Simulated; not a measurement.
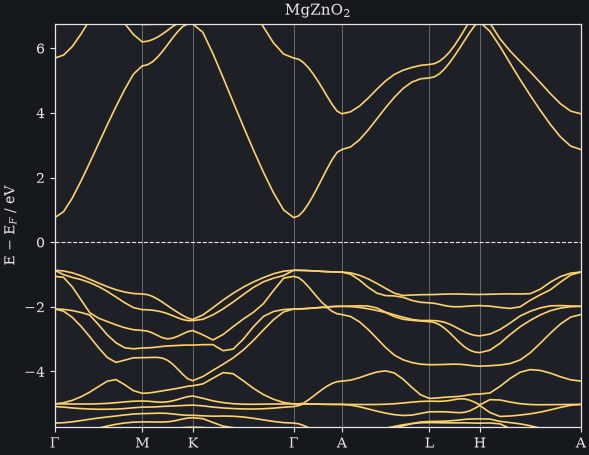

Band structure. Energies are counted from the Fermi level. The path runs straight from each named point to the next.

Which Bravais lattice do the labels of the path belong to?

Answer. A hexagonal (primitive) lattice: the path Γ–M–K–Γ–A–L–H–A runs through the special points of its Brillouin zone.

The material is MgZnO2, space group P3m1, 4 atoms in the cell; a = 3.306 Å, c = 5.209 Å (hexagonal axes).

Computed with an electronic-structure code: PBEsol, all-electron LAPW, no spin polarisation, no spin-orbit coupling, 9×9×5 k mesh.

Read off the fundamental gap and say whether it is direct.

Answer. A semiconductor. The gap along this path is 1.63 eV and direct: both edges lie at Γ. At A the top valence band lies only 0.06 eV lower.

LDA, GGA and most meta-GGA functionals understate gaps. The cell is at −5 GPa in this functional. The cell comes from a database of computed structures, and whether it is the stable form of this composition wasn't checked.

The PBEsol band structure behind this (4 atoms in its input) took 47 s of wall time on 2 threads of Intel Xeon at 2.7 GHz, with a peak memory of 0.47 GiB. The host was shared, and the program was a development build.
